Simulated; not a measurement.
## Run report: CsEuCl₃, single-point calculation (part 2 of 2)

Continued. System: CsEuCl₃ (P4mm, 20 atoms in the cell). Method: DFT PBEsol, scalar-relativistic, plane waves, PAW, spin-polarised; cutoff 420 eV, 2×2×2 k-mesh, Gaussian smearing of 0.02 eV, collinear spins. The structure derives from an entry of the Crystallography Open Database. It belongs to a series of runs on one base structure; here: the perfect crystal in a cell of 20 atoms.

Geometry of the input (Å; fractional positions):
```
-5.5509  5.5509  5.5418
5.5509  -5.5509  5.5418
5.5509  5.5509  -5.5418
Cs 0.0007  0.0007  -0.0000
Cs 0.5007  0.5007  0.0000
Cs 0.5007  0.0007  0.5000
Cs 0.0007  0.5007  0.5000
Eu 0.4991  0.4991  0.5000
Eu 0.9991  0.9991  0.5000
Eu 0.9991  0.4991  0.0000
Eu 0.4991  0.9991  0.0000
Cl 0.7488  0.7488  0.5000
Cl 0.2488  0.2488  0.5000
Cl 0.2488  0.7488  -0.0000
Cl 0.7488  0.2488  -0.0000
Cl 0.4972  0.2472  0.2500
Cl 0.9972  0.7472  0.2500
Cl 0.9972  0.2472  0.7500
Cl 0.4972  0.7472  0.7500
Cl 0.2472  0.4972  0.2500
Cl 0.7472  0.9972  0.2500
Cl 0.7472  0.4972  0.7500
Cl 0.2472  0.9972  0.7500
```

Output, continued:
```
  k-point 0 ↑: bands = ["-34.7641", "-34.7641", "-34.7641", "-34.7641", "-16.7656", "-16.7656", "-16.7656", "-16.7656", "-13.8402", "-13.8402", "-13.8402", "-13.8402", "-13.8358", "-13.8358", "-13.8358", "-13.8358", "-13.8352", "-13.8352", "-13.8352", "-13.8352", "-10.0330", "-10.0330", "-10.0330", "-10.0330", "-9.9085", "-9.9085", "-9.9085", "-9.9085", "-9.9072", "-9.9072", "-9.9072", "-9.9072", "-3.5793", "-3.5793", "-3.5793", "-3.5793", "-3.5789", "-3.5789", "-3.5789", "-3.5789", "-3.5311", "-3.5311", "-3.5311", "-3.5311", "0.6589", "0.6589", "0.6589", "0.6589", "1.0872", "1.0872", "1.0872", "1.0872", "1.0901", "1.0901", "1.0901", "1.0901", "1.1911", "1.1911", "1.1911", "1.1911", "1.3571", "1.3571", "1.3571", "1.3571", "1.3586", "1.3586", "1.3586", "1.3586", "1.9958", "1.9958", "1.9958", "1.9958", "1.9965", "1.9965", "1.9965", "1.9965", "2.0666", "2.0666", "2.0666", "2.0666", "6.6477", "6.6477", "6.6477", "6.6477", "6.6478", "6.6478", "6.6478", "6.6478", "6.6513", "6.6513", "6.6513", "6.6513", "6.6728", "6.6728", "6.6728", "6.6728", "6.6777", "6.6777", "6.6777", "6.6777", "6.6992", "6.6992", "6.6992", "6.6992", "6.6995", "6.6995", "6.6995", "6.6995", "8.5887", "8.5887", "8.5887", "8.5887", "8.6615", "8.6615", "8.6615", "8.6615", "8.6622", "8.6622", "8.6622", "8.6622", "8.9764", "8.9764", "8.9764", "8.9764", "9.8755", "9.8755", "9.8755", "9.8755", "9.8798", "9.8798", "9.8798"]
  k-point 1 ↑: bands = ["-34.7644", "-34.7641", "-34.7641", "-34.7637", "-16.7679", "-16.7655", "-16.7655", "-16.7633", "-13.9150", "-13.9150", "-13.9139", "-13.9139", "-13.8411", "-13.8401", "-13.8401", "-13.8386", "-13.7511", "-13.7511", "-13.7498", "-13.7498", "-10.2564", "-10.1735", "-10.1735", "-10.0767", "-9.9485", "-9.9367", "-9.9367", "-9.9293", "-9.7408", "-9.7408", "-9.7399", "-9.7399", "-3.6091", "-3.6091", "-3.5788", "-3.5634", "-3.5634", "-3.5621", "-3.5621", "-3.5507", "-3.5492", "-3.5492", "-3.5298", "-3.5298", "0.1441", "0.4066", "0.4066", "0.7387", "0.9039", "0.9096", "0.9907", "0.9907", "1.0135", "1.0135", "1.0914", "1.1809", "1.1809", "1.2874", "1.2874", "1.3743", "1.3743", "1.5479", "1.5479", "1.6527", "1.6530", "1.6530", "1.7262", "1.7262", "1.7518", "1.7518", "1.7682", "1.8166", "1.8166", "2.0059", "2.0059", "2.1032", "2.1032", "2.1198", "2.1198", "2.3185", "6.6137", "6.6137", "6.6236", "6.6316", "6.6316", "6.6369", "6.6369", "6.6412", "6.6439", "6.6528", "6.6528", "6.6568", "6.6588", "6.6588", "6.6592", "6.6592", "6.6742", "6.6742", "6.7094", "6.7094", "6.7206", "6.7328", "6.7328", "6.7330", "6.7330", "6.7397", "6.7993", "6.7993", "7.6890", "8.0092", "8.2036", "8.2036", "8.3759", "8.3759", "8.9862", "8.9862", "9.0576", "9.0970", "9.1428", "9.1428", "9.3227", "9.3364", "9.3364", "9.3532", "9.3532", "9.5364", "9.5364", "9.7537", "9.7748", "10.0522", "10.0522"]
  k-point 2 ↑: bands = ["-34.7644", "-34.7641", "-34.7641", "-34.7637", "-16.7679", "-16.7655", "-16.7655", "-16.7633", "-13.9210", "-13.9199", "-13.9150", "-13.9138", "-13.8367", "-13.8358", "-13.8358", "-13.8343", "-13.7535", "-13.7522", "-13.7511", "-13.7498", "-10.2597", "-10.1794", "-10.1731", "-10.0795", "-9.9461", "-9.9351", "-9.9347", "-9.9274", "-9.7409", "-9.7399", "-9.7390", "-9.7380", "-3.6102", "-3.6093", "-3.5783", "-3.5642", "-3.5631", "-3.5619", "-3.5617", "-3.5509", "-3.5493", "-3.5486", "-3.5296", "-3.5294", "0.1392", "0.3966", "0.4069", "0.7327", "0.8979", "0.9135", "0.9846", "0.9946", "1.0169", "1.0222", "1.0940", "1.1819", "1.1855", "1.2869", "1.2910", "1.3771", "1.3802", "1.5423", "1.5484", "1.6502", "1.6514", "1.6529", "1.7289", "1.7300", "1.7484", "1.7516", "1.7675", "1.8177", "1.8184", "2.0056", "2.0069", "2.1025", "2.1033", "2.1183", "2.1183", "2.3205", "6.6135", "6.6135", "6.6232", "6.6310", "6.6314", "6.6366", "6.6372", "6.6406", "6.6438", "6.6527", "6.6528", "6.6568", "6.6585", "6.6590", "6.6591", "6.6591", "6.6745", "6.6745", "6.7094", "6.7102", "6.7211", "6.7319", "6.7328", "6.7328", "6.7358", "6.7397", "6.8000", "6.8007", "7.6895", "8.0094", "8.1973", "8.1975", "8.3695", "8.3721", "8.9823", "8.9965", "9.0578", "9.0913", "9.1430", "9.1458", "9.3220", "9.3421", "9.3459", "9.3566", "9.3666", "9.5279", "9.5330", "9.7576", "9.7781", "10.0474", "10.0587"]
  k-point 2 ↓: bands = ["-31.6796", "-31.6791", "-31.6791", "-31.6785", "-16.7666", "-16.7642", "-16.7641", "-16.7620", "-12.0199", "-12.0177", "-12.0084", "-12.0062", "-11.8045", "-11.8033", "-11.8032", "-11.7997", "-11.5136", "-11.5112", "-11.5102", "-11.5078", "-10.2423", "-10.1689", "-10.1626", "-10.0858", "-9.7093", "-9.7073", "-9.7072", "-9.7012", "-9.3447", "-9.3439", "-9.3369", "-9.3362", "-3.6074", "-3.6065", "-3.5755", "-3.5618", "-3.5608", "-3.5594", "-3.5592", "-3.5479", "-3.5462", "-3.5455", "-3.5272", "-3.5269", "0.2912", "0.5307", "0.5403", "0.8359", "0.9344", "1.0236", "1.0291", "1.0702", "1.1628", "1.1642", "1.2081", "1.2189", "1.2496", "1.4212", "1.4263", "1.4793", "1.4833", "1.5678", "1.5735", "1.6707", "1.6731", "1.6830", "1.7471", "1.7483", "1.7711", "1.7738", "1.7793", "1.9344", "1.9370", "2.0907", "2.0932", "2.1075", "2.1084", "2.1220", "2.1222", "2.3151", "8.0995", "8.2437", "8.6810", "8.6816", "8.9442", "8.9461", "9.0845", "9.1043", "9.3004", "9.3299", "9.3406", "9.4712", "9.4790", "9.6010", "9.6062", "9.6436", "9.6480", "9.7659", "9.8331", "9.8402", "10.1760", "10.1889", "10.5087", "10.5192", "10.5239", "10.5379", "10.5450", "10.6049", "10.6081", "10.6305", "10.6923", "10.6948", "10.6996", "10.9010", "10.9313", "10.9391", "11.0409", "11.1024", "11.1194", "11.1575", "11.1599", "11.1955", "11.2009", "11.2127", "11.2131", "11.2178", "11.2198", "11.2220", "11.2448", "11.2471", "11.2968"]
--- Löwdin populations: 20 sites ---
  site symbol       q [e]    m [muB]
     0     Cs      8.1525     0.0036
     1     Cs      8.1525     0.0036
     2     Cs      8.1525     0.0036
     3     Cs      8.1525     0.0036
     4     Eu     16.7420     7.0000
     5     Eu     16.7420     7.0000
     6     Eu     16.7420     7.0000
     7     Eu     16.7420     7.0000
     8     Cl      7.3286    -0.0113
     9     Cl      7.3286    -0.0113
    10     Cl      7.3286    -0.0113
    11     Cl      7.3286    -0.0113
    12     Cl      7.3313    -0.0112
    13     Cl      7.3313    -0.0112
    14     Cl      7.3313    -0.0112
    15     Cl      7.3313    -0.0112
    16     Cl      7.3313    -0.0112
    17     Cl      7.3313    -0.0112
    18     Cl      7.3313    -0.0112
    19     Cl      7.3313    -0.0112
  spilling = 0.002433 (of n_electrons = 188.000000)
--- Occupation matrices: 4 shells (Löwdin-built; ε = 2.00e-2, provisional) ---
  Eu4 f_4F: site group C4v (4mm)
  Eu4 f_4F up     Tr n = 6.9543  λ = 0.990 0.990 0.990 0.996 0.996 0.996 0.997  [7× z3 0.14 (T1u 0.43) E(0.57)]
  Eu4 f_4F dn     Tr n = 0.0427  λ = 0.000 0.004 0.004 0.004 0.010 0.010 0.010  [7× z3 0.14 (T1u 0.43) E(0.57)]
  Eu5 f_4F: site group C4v (4mm)
  Eu5 f_4F up     Tr n = 6.9543  λ = 0.990 0.990 0.990 0.996 0.996 0.996 0.997  [7× z3 0.14 (T1u 0.43) E(0.57)]
  Eu5 f_4F dn     Tr n = 0.0427  λ = 0.000 0.004 0.004 0.004 0.010 0.010 0.010  [7× z3 0.14 (T1u 0.43) E(0.57)]
  Eu6 f_4F: site group C4v (4mm)
  Eu6 f_4F up     Tr n = 6.9543  λ = 0.990 0.990 0.990 0.996 0.996 0.996 0.997  [7× z3 0.14 (T1u 0.43) E(0.57)]
  Eu6 f_4F dn     Tr n = 0.0427  λ = 0.000 0.004 0.004 0.004 0.010 0.010 0.010  [7× z3 0.14 (T1u 0.43) E(0.57)]
  Eu7 f_4F: site group C4v (4mm)
  Eu7 f_4F up     Tr n = 6.9543  λ = 0.990 0.990 0.990 0.996 0.996 0.996 0.997  [7× z3 0.14 (T1u 0.43) E(0.57)]
  Eu7 f_4F dn     Tr n = 0.0427  λ = 0.000 0.004 0.004 0.004 0.010 0.010 0.010  [7× z3 0.14 (T1u 0.43) E(0.57)]
  Tr n, λ and their labels are of the run-group-symmetrised matrices; stabiliser: 32 of 64 elements of G0×{1,Θ} (closed), max defect 2.8e-15 at τ = 4.2e-3
```

File populations.tsv:
```
# site	symbol	l	j	q_up	q_dn
# orbitals = lowdin
# n_electrons = 188.000000
# spilling = 0.002433
# projection_atom_Eu: [Kr 4d10] 4f7 5s2 5p6 5d0 6s2
0	Cs	0_5S	-	0.985055	0.984780
0	Cs	0_6S	-	0.109551	0.106556
0	Cs	1_5P	-	2.983457	2.983120
1	Cs	0_5S	-	0.985055	0.984780
1	Cs	0_6S	-	0.109551	0.106556
1	Cs	1_5P	-	2.983457	2.983120
2	Cs	0_5S	-	0.985055	0.984780
2	Cs	0_6S	-	0.109551	0.106556
2	Cs	1_5P	-	2.983457	2.983120
3	Cs	0_5S	-	0.985055	0.984780
3	Cs	0_6S	-	0.109551	0.106556
3	Cs	1_5P	-	2.983457	2.983120
4	Eu	0_5S	-	0.987454	0.989436
4	Eu	0_6S	-	0.196627	0.184075
4	Eu	1_5P	-	2.993360	2.989597
4	Eu	2_5D	-	0.739291	0.665205
4	Eu	3_4F	-	6.954251	0.042690
5	Eu	0_5S	-	0.987454	0.989436
5	Eu	0_6S	-	0.196627	0.184075
5	Eu	1_5P	-	2.993360	2.989597
5	Eu	2_5D	-	0.739291	0.665205
5	Eu	3_4F	-	6.954251	0.042690
6	Eu	0_5S	-	0.987454	0.989436
6	Eu	0_6S	-	0.196627	0.184075
6	Eu	1_5P	-	2.993360	2.989597
6	Eu	2_5D	-	0.739291	0.665205
6	Eu	3_4F	-	6.954251	0.042690
7	Eu	0_5S	-	0.987454	0.989436
7	Eu	0_6S	-	0.196627	0.184075
7	Eu	1_5P	-	2.993360	2.989597
7	Eu	2_5D	-	0.739291	0.665205
7	Eu	3_4F	-	6.954251	0.042690
8	Cl	0_3S	-	0.909494	0.909197
8	Cl	1_3P	-	2.749176	2.760734
9	Cl	0_3S	-	0.909494	0.909197
9	Cl	1_3P	-	2.749176	2.760734
10	Cl	0_3S	-	0.909494	0.909197
10	Cl	1_3P	-	2.749176	2.760734
11	Cl	0_3S	-	0.909494	0.909197
11	Cl	1_3P	-	2.749176	2.760734
12	Cl	0_3S	-	0.909912	0.909616
12	Cl	1_3P	-	2.750101	2.761642
13	Cl	0_3S	-	0.909912	0.909616
13	Cl	1_3P	-	2.750101	2.761642
14	Cl	0_3S	-	0.909912	0.909616
14	Cl	1_3P	-	2.750101	2.761642
15	Cl	0_3S	-	0.909912	0.909616
15	Cl	1_3P	-	2.750101	2.761642
16	Cl	0_3S	-	0.909912	0.909616
16	Cl	1_3P	-	2.750101	2.761642
17	Cl	0_3S	-	0.909912	0.909616
17	Cl	1_3P	-	2.750101	2.761642
18	Cl	0_3S	-	0.909912	0.909616
18	Cl	1_3P	-	2.750101	2.761642
19	Cl	0_3S	-	0.909912	0.909616
19	Cl	1_3P	-	2.750101	2.761642
```

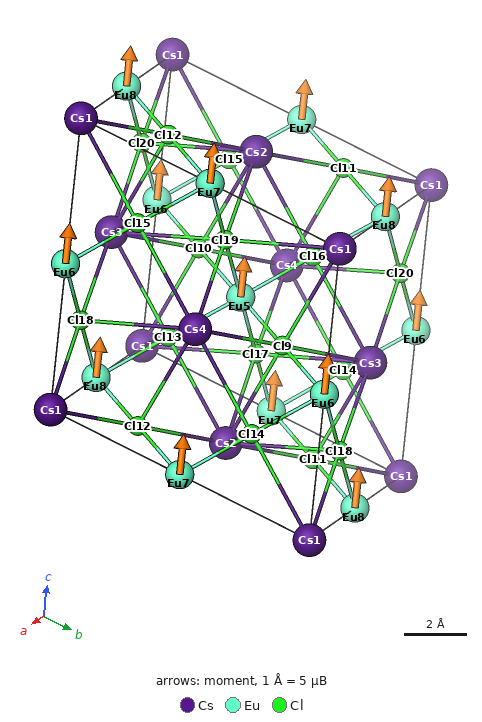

**Figure 1.** Magnetic moments of the sites as orange arrows (ball-and-stick view of the cell of the calculation, seen slightly off an axis; atoms are numbered from 1 in the order of the input); small moments hardly show. The run is collinear, so the axis drawn is arbitrary. Site moments: all 4 Eu atoms (6.78 μB). They are counted near the atoms and needn't add up to the moment of the cell.

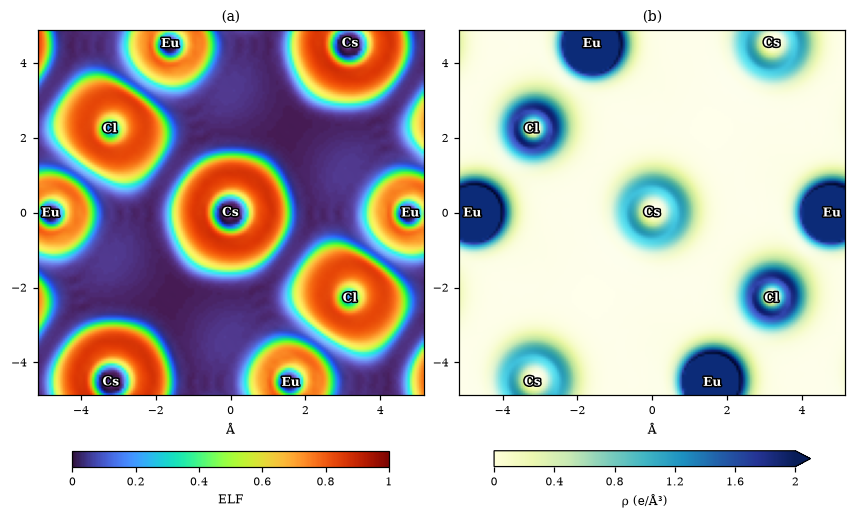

**Figure 2.** (a) ELF; (b) valence charge density (pseudo) on the (001) plane of the calculation cell. Atoms in the plane: Cs, Eu and Cl. Eu–Cl (2.77 Å): ρ is about 0.26 e/Å³ halfway; the ELF peaks at about 0.85 in the valence shell of Cl, 0.8 Å from its nucleus, and drops to about 0.10 between the two atoms, which marks ionic bonding with no shared pair. Cs–Cl (3.93 Å): the density is about 0.03 e/Å³ at the midpoint; the ELF is about 0 at the midpoint (a contact without a shared pair). Away from the nuclei the density in this plane falls to 0.004 e/Å³ at its lowest. The strong features right at Cs and Eu lie inside the PAW spheres (semicore, d or f shells) and say nothing about bonding. The plotted fields are those of the smooth pseudo-waves, so they aren't physical inside the PAW spheres.

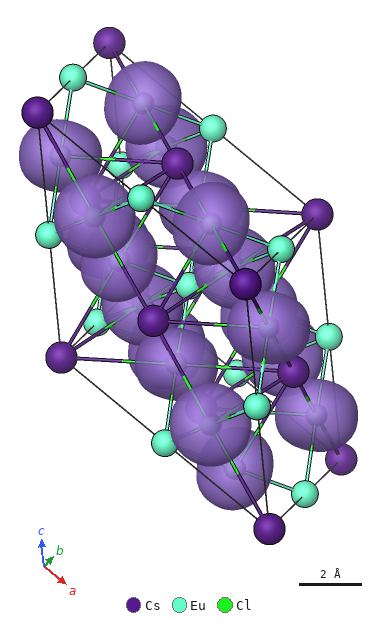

**Figure 3.** Isosurface of the ELF at 0.65 (purple), seen slightly off an axis. Core shells and regions of very low density are left out. Sticks mark near contacts. The outline is the calculation cell. Profiles from the grid: Eu–Cl (2.77 Å): the ELF peaks at about 0.85 in the valence shell of Cl, 0.8 Å from its nucleus, and drops to about 0.10 between the two atoms (a largely ionic contact).

Cost: the PBEsol single point behind this (20 atoms in its input) took 13 s (wall time) on 8 threads of Intel Xeon 6975P-C (Granite Rapids), with a peak memory of 2.8 GiB. The command was `dft run input.yaml --threads 8 --pin off --max-ram 14336MiB --backend cpu --events-out ev --progress --plain --runs-dir out`. The host was shared with other jobs. The program was a development build.
